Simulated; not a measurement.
YSnAu (space group P6_3mc, No. 186): a calculation's input that goes back to an entry of the Crystallography Open Database (an earlier step may have relaxed or displaced it).

```cif
data_structure
_symmetry_space_group_name_H-M 'P6_3mc'
_symmetry_Int_Tables_number 186
_cell_length_a 4.6355
_cell_length_b 4.6355
_cell_length_c 7.3726
_cell_angle_alpha 90.000
_cell_angle_beta 90.000
_cell_angle_gamma 120.000
_cell_volume 137.20
loop_
_atom_site_label
_atom_site_type_symbol
_atom_site_symmetry_multiplicity
_atom_site_Wyckoff_symbol
_atom_site_fract_x
_atom_site_fract_y
_atom_site_fract_z
_atom_site_occupancy
Y1 Y 2 a 0.00000 0.00000 0.24980 1
Sn1 Sn 2 b 0.66667 0.33333 0.47249 1
Au1 Au 2 b 0.66667 0.33333 0.07000 1
```

Describe the stacking along c, with columns A (0, 0), B (1/3, 2/3), C (2/3, 1/3) of the hexagonal mesh.

Au(C) – Y(A) – Sn(C) – Au(B) – Y(A) – Sn(B) (six layers in 7.37 Å).

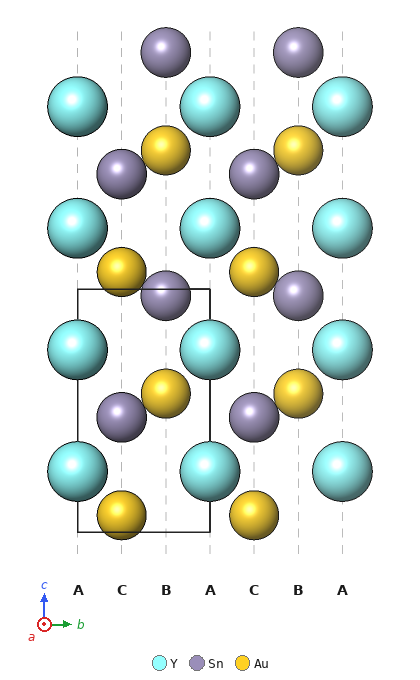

Projection along an edge of the hexagonal mesh, stacking direction c upwards. The dashed lines mark the three columns A (0, 0), B (1/3, 2/3) and C (2/3, 1/3). The sequence starts with the first layer at or above the cell's origin.

The run behind this (6 atoms in its input) took 6.2 min (wall time) on 2 threads (processor not recorded). The command was `dft run input.yaml --threads 2 --pin off --max-ram 6144MiB --backend cpu --events-out ev --progress --plain --runs-dir out`. The program was a development build.
